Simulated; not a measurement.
System: wurtzite BN, space group P6_3mc (No. 186), 4 atoms in the cell. The cell is scaled at fixed shape and fractional positions. At 5.97 Å³/atom, a = 2.554 Å, c = 4.227 Å (hexagonal axes). Level of theory: LDA, built-in PAW, no spin polarisation, no spin-orbit coupling, 12×12×6 k mesh, 420 eV cutoff, Fermi-Dirac smearing of 0.05 eV.

At 5.97 Å³/atom the lowest conduction levels at the points plotted lie 4.99 eV (K), 6.46 eV (L), 6.59 eV (M) and 8.21 eV (Γ) above the valence top at Γ.

> How does each level move from 5.61 Å³/atom to 6.33 Å³/atom?

K rises by 0.17 eV, L falls by 0.44 eV, M falls by 0.44 eV and Γ falls by 0.48 eV. Straight lines against ln V have slopes of +1.5 eV at K, −3.7 eV at L, −3.7 eV at M and −4.1 eV at Γ. The lowest is the one at K, over the whole range, so among these points the gap stays indirect.

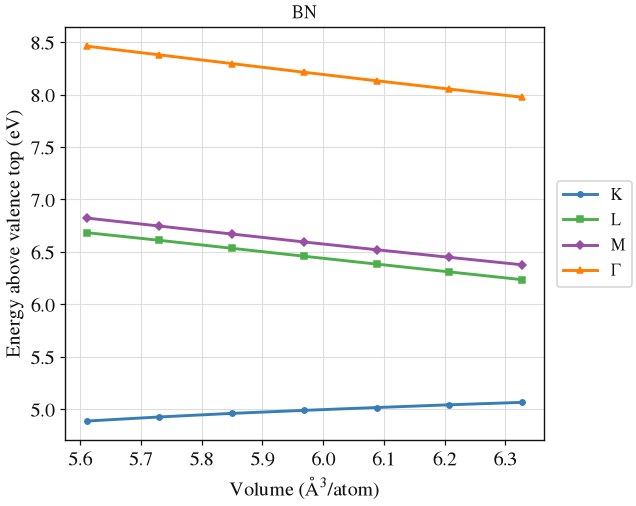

Lowest conduction level at each named k point, counted from the valence-band top at Γ.

```csv
volume,K (eV),L (eV),M (eV),Γ (eV)
5.61 Å³/atom,4.89,6.68,6.82,8.46
5.73 Å³/atom,4.93,6.61,6.75,8.38
5.85 Å³/atom,4.96,6.53,6.67,8.29
5.97 Å³/atom,4.99,6.46,6.59,8.21
6.09 Å³/atom,5.02,6.38,6.52,8.13
6.21 Å³/atom,5.04,6.31,6.45,8.05
6.33 Å³/atom,5.06,6.23,6.38,7.97
```

The PAW data sets were made with another functional. LDA, GGA and most meta-GGA functionals understate gaps. The usual form of BN is layered hexagonal.

Wall time of the runs with 4 atoms in the input: LDA single point (6 runs), 1.2 to 1.8 s each; LDA band structure, 3.2 s. They ran on one thread of Intel Xeon at 2.3 GHz. Launch command: `dft run input.yaml --threads 1 --pin off --max-ram 3584MiB --backend cpu --events-out ev --progress --plain --runs-dir out`. The times give a sense of scale, and aren't a controlled comparison. The hosts were shared, and the program was a development build.
